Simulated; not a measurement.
Read the following structure.

```
CELL_PARAMETERS angstrom
17.15638 0.00000 0.00000
0.00000 3.92717 0.00000
-3.80167 0.00000 8.67281
ATOMIC_POSITIONS crystal
O 0.23100 0.50000 0.42100
O 0.26900 0.00000 0.57900
Pa 0.19600 0.00000 0.31510
Pa 0.30400 0.50000 0.68490
Br 0.33000 0.00000 0.24950
Br 0.17000 0.50000 0.75050
Br 0.11690 0.50000 0.06590
Br 0.38310 0.00000 0.93410
Br 0.04790 0.00000 0.35030
Br 0.45210 0.50000 0.64970
O 0.73100 0.00000 0.42100
O 0.76900 0.50000 0.57900
Pa 0.69600 0.50000 0.31510
Pa 0.80400 0.00000 0.68490
Br 0.83000 0.50000 0.24950
Br 0.67000 0.00000 0.75050
Br 0.61690 0.00000 0.06590
Br 0.88310 0.50000 0.93410
Br 0.54790 0.50000 0.35030
Br 0.95210 0.00000 0.64970
```

Question: What crystal do these data define?

Answer: The structure is one of PaBr$_{3}$O. The symmetry is that of C2/m (No. 12), on a base-centred monoclinic lattice. Counting shared atoms by their share gives 4 Pa, 12 Br, 4 O, or 20 atoms. O is coordinated by three Pa in a distorted trigonal planar arrangement at 2.18 to 2.30 Å. Pa is linked to four Br and three O (2.61 to 2.95 Å to Br, 2.18 to 2.30 Å to O). Br takes three kinds of site: 4i with one Pa at 2.61 Å; 4i with two Pa in a bent arrangement at 2.95 Å; 4i with one Pa at 2.69 Å. The bonds build PaBr3O chains along [010].

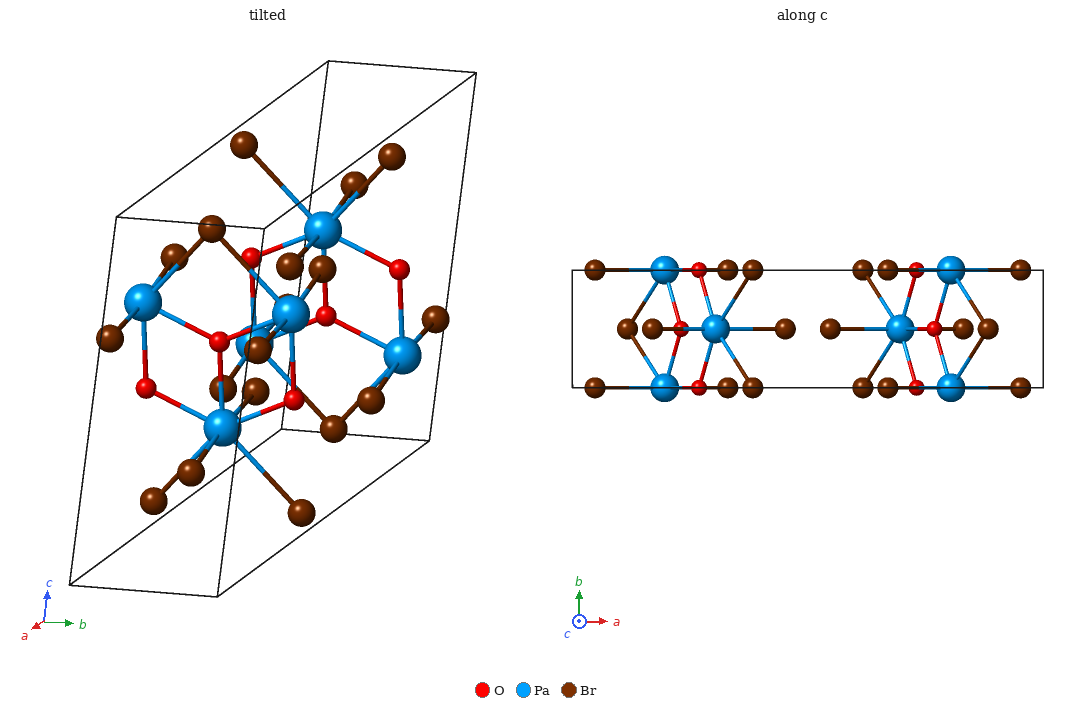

This ball-and-stick model is shown slightly off an axis and along the c axis. The frame is the conventional unit cell; atoms at its boundary are shown with their periodic copies. Colours: protactinium blue, bromine brown, oxygen red.

The model is a structure as deposited in the Crystallography Open Database, scaled to 104.4 % of the listed volume; its atoms and cell weren't optimised. It was run through an electronic-structure code as a DFT input.

At this level of theory the cell isn't at rest (force components up to 0.8 eV/Å), so its distances can differ from those at equilibrium, the more so the softer the solid.

The run behind this (10 atoms in its input) took 2 min (wall time) on one thread (processor not recorded). The program was a development build.
